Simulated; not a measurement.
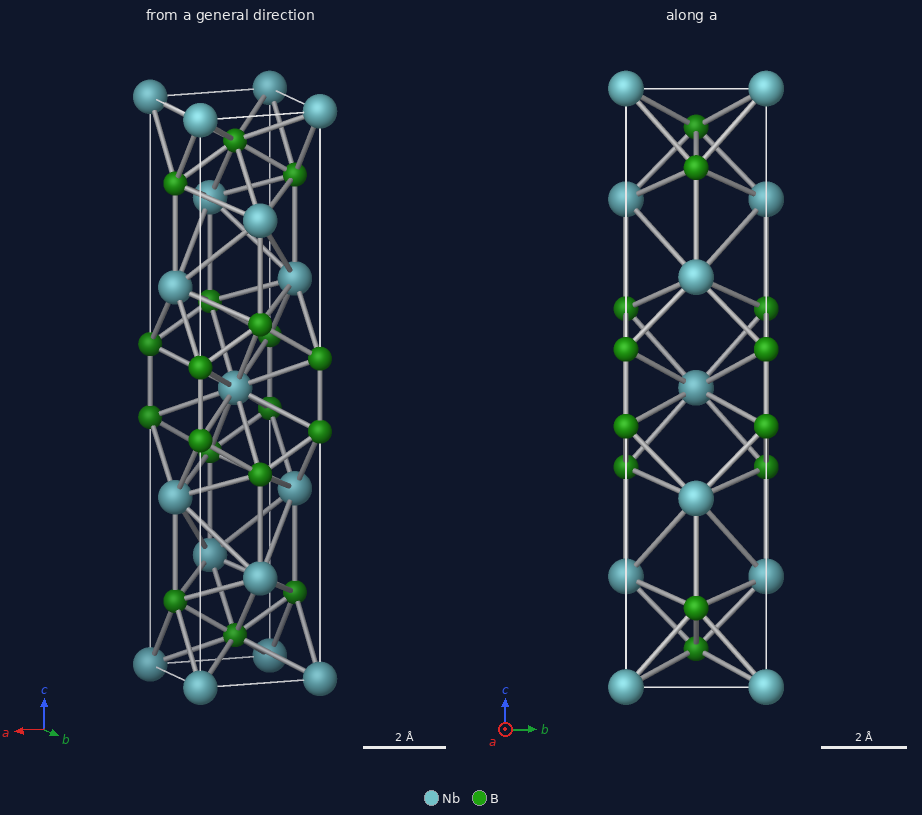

The crystal in a ball-and-stick representation, seen from a general direction and along the a axis. Lines trace the edges of the conventional unit cell.

Cell constants: a = 3.148 Å, b = 3.309 Å, c = 14.124 Å, α = 90.00°, β = 90.00°, γ = 90.00°.

### Determine the stoichiometry.

Nb3B4. The cell holds 6 Nb, 8 B, counting shared atoms by their share.

### State the lattice type.

Body-centred orthorhombic.

### Name the space group.

Immm (No. 71), with Nb on 4j, Nb on 2a, B on 4i and B on 4j.

The structure comes from a structure based on an entry of the Crystallography Open Database. Earlier steps of the study may have refined or changed the cell and positions. It went into a calculation with the program.

Run time: the PBE single point behind this (7 atoms in its input) needed 30 s (wall time) on one thread (processor not recorded). The program was a development build.
